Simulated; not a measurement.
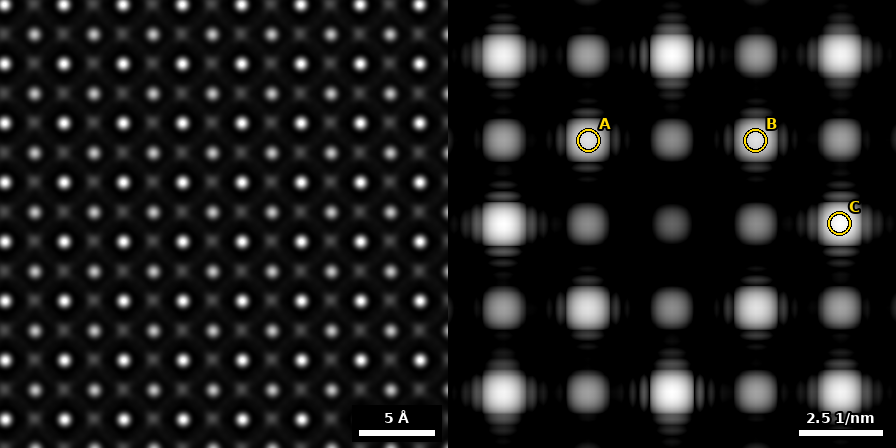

Phase-contrast TEM-like image of a crystal. Simulated in the weak-phase-object approximation with neutral-atom potentials: 300 kV, Cs = −15 µm, defocus +65 Å (negative is underfocus), defocus spread 12 Å, aperture 1.46 1/Å.

The right panel is the modulus of the image's Fourier transform on a logarithmic scale.

Which lattice spacings do the marked spots stand for, and what angle do A and B enclose?

Answer. A: 2.8 Å, B: 2.8 Å, C: 2.0 Å; A and B enclose about 90°.

The crystal is BaTiO$_{3}$ (Amm2, No. 38) along [100]; the spots are (0 0 -2), (0 -2 0) and (0 -2 2). Atomic positions: the end point of a relaxation (final pressure about 6.1 GPa) with DFT, PAW plane waves, r2scan.

Time and hardware: the run behind this (10 atoms in its input) took 2.5 min (wall time) on 2 threads of Arm Neoverse V1. The host was shared, so the time is rough. The program was a development build.
